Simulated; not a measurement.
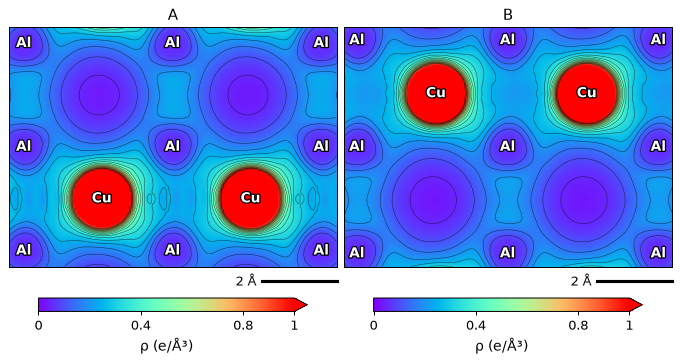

Al$_{2}$Cu. The valence charge density (pseudo) of two cells that differ in size and shape, on the (110) plane of each (indices in the axes of the calculation cell), at one length scale and on one colour scale: B has 15.6 Å³ an atom and A 14.8.

A point of a scan over the structure, not its minimum; a cell that goes back to a database of computed crystals (as listed there, or changed since), not necessarily the ambient phase; computed without spin polarisation; PAW files of the earlier set (soft_1).

Theory: DFT PBEsol, scalar-relativistic, plane waves, PAW.

Core electrons are frozen (PAW), and the valence fields are smoothed inside the atomic spheres.

The larger cell:

```
Al Cu
1.0
    -2.02461    2.02461    2.86316
     2.02461   -2.02461    2.86316
     2.02461    2.02461   -2.86316
Al Cu
2 1
Direct
  0.73743 0.23743 0.47485
  0.23743 0.73743 0.47485
  0.51068 0.51068 0.02135
```

The smaller cell: a = 3.995 Å, b = 3.995 Å, c = 3.995 Å, α = 120.90°, β = 120.90°, γ = 88.45°.

Q: What changes from the larger cell to the smaller?

A: From the larger cell to the smaller, the shortest Al–Cu contact goes from 2.41 to 2.36 Å, and the density at its midpoint from 0.36 to 0.39 e/Å³; the pressure goes from 0.7 to 7 GPa.

Timing: of two timed runs behind this (PBEsol single point; inputs of 3 atoms), the shorter needed 57 s of wall time and the longer 64 s, on 2 threads of Arm Neoverse N1. Launch command: `dft run input.yaml --threads 2 --pin off --max-ram 4096MiB --backend cpu --events-out ev --progress --plain --runs-dir out`. The hosts were shared, so the times are rough. The program was a development build.
